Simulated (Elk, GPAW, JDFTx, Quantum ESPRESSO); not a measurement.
Misses of the computed bulk modulus against measured values for 6 crystals, in order of the measured value (77 to 443 GPa). Calculated with Elk, GPAW, JDFTx, Quantum ESPRESSO for static lattices; spin-orbit coupling is off unless named.

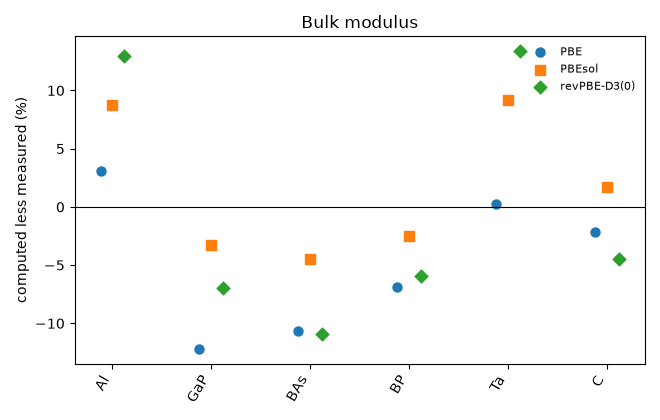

> Read the plot: how do the levels err?

PBEsol lies closest. Mean absolute errors: PBEsol 5.0, PBE 5.9, revPBE-D3(0) 9.1 %; mean signed errors: PBE -4.8, PBEsol +1.6, revPBE-D3(0) -0.3. The worst miss is revPBE-D3(0) on Ta (+13.4). Measured values as reported or quoted in arxiv:1709.06667; arxiv:1701.05631; arxiv:1911.11281, doi:10.1063/1.5116025; arxiv:1910.08312; arxiv:1901.06272; pmc:3831299, doi:10.1107/S0021889813023728.

Hardware: 17 of the runs behind this, on 1 to 4 threads of various AMD EPYC, Arm Neoverse and Intel Xeon processors. Quantum ESPRESSO was version 7.5.
